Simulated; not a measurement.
System: Os, space group P6_3/mmc (No. 194).

Structure:
```yaml
crystal:
  lattice:
    - [2.73410, 0.00000, 0.00000]
    - [-1.36705, 2.36780, 0.00000]
    - [0.00000, 0.00000, 4.31970]
  atoms:
    - { symbol: Os, position: [0.33333, 0.66667, 0.25000] }
    - { symbol: Os, position: [0.66667, 0.33333, 0.75000] }
```

How it was computed, with an electronic-structure code: one atom of a crystal moved over a plane, all else fixed, by plane-wave density functional theory with PAW datasets, free energies less that of the undisturbed cell. Level: PBE, no spin polarisation.

wave cutoff 420 eV; k mesh 18×18×12; occupations Gaussian; smearing width 0.15 eV; k shift (0, 0, 0) (mesh steps); start as given; moved atom 1; direction 1 (0, 1, 0) (Cartesian unit vector); direction 2 (0, 0, 1) (Cartesian unit vector).

What does the calculation give for the map of the energy change over displacement d2 and displacement d1? The grid: displacement d2 −0.3, −0.15, 0, 0.15, 0.3 Å; displacement d1 −0.3, −0.15, 0, 0.15, 0.3 Å.

At the origin the energy is lower than all eight neighbouring grid points, so a minimum lies at or close to the given structure. The energy change is least, 0.00 eV/cell, at displacement d2 of 0 Å and displacement d1 of 0 Å, and largest, 1.38 eV/cell, at displacement d2 of −0.3 Å and displacement d1 of 0.3 Å (and at equivalent points). Near the origin the softest direction lies along displacement d1; the curvature across the valley is 1.9 times that along it.

Energy change (eV/cell); rows displacement d1 (Å), columns displacement d2 (Å):
```tsv
	-0.3	-0.15	0	0.15	0.3
-0.3	1.37	0.67	0.46	0.67	1.37
-0.15	1.01	0.32	0.11	0.32	1.01
0	0.89	0.21	0.00	0.21	0.89
0.15	1.01	0.32	0.11	0.32	1.01
0.3	1.38	0.63	0.40	0.63	1.38
```

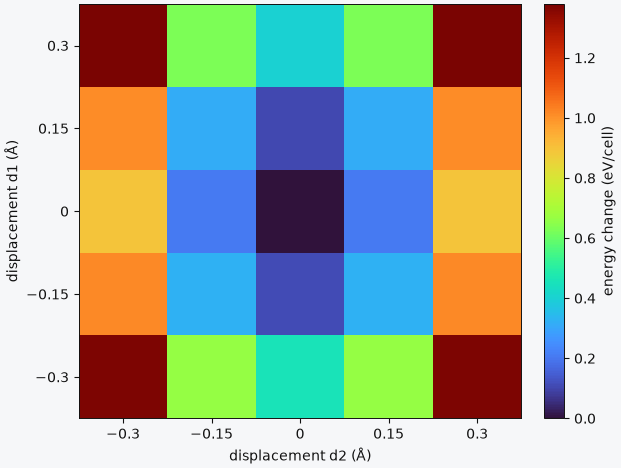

Caveats: reference crystal is not relaxed.

Time and hardware: 15 of the runs behind this (PBE single point; inputs of 2 atoms) needed 9.2 to 33 s of wall time each (median 22 s), on one thread of Arm Neoverse V1. Launch command: `dft run input.yaml --threads 1 --pin off --max-ram 2560MiB --backend cpu --events-out ev --progress --plain --runs-dir out`. The hosts were shared with other jobs. The program was a development build.
